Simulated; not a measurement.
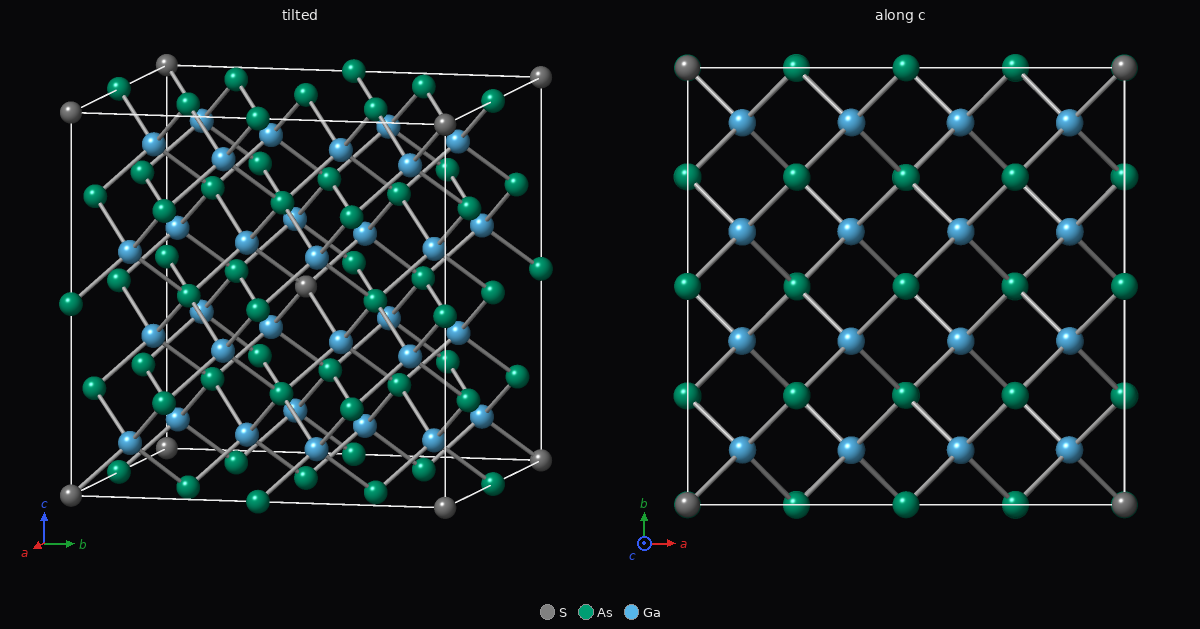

Drawn in the ball-and-stick manner and seen slightly off an axis and along the c axis. The wireframe shows the drawn cell (a repeat of the simulation cell).

- Its composition is Ga$_{16}$As$_{15}$S.
- Within 0.01 Å the space group is I-43m (No. 217), body-centred cubic.
- It has 64 atoms to the cell (32 Ga, 30 As, 2 S).
- S is coordinated by four Ga in a tetrahedral arrangement. Each As atom has four Ga in a tetrahedral arrangement around it.
- The bonds build a three-dimensional framework.

Its origin is a structure listed in the Materials Project, repeated into a supercell with a point defect put in. The atoms were relaxed in a fixed cell with DFT PBEsol, scalar-relativistic, plane waves, PAW.

The PBEsol relaxation behind this (32 atoms in its input) took 26 min on 4 threads of Arm Neoverse V2, with a peak memory of 5.9 GiB. The host was shared, so the time is rough. The program was a development build.
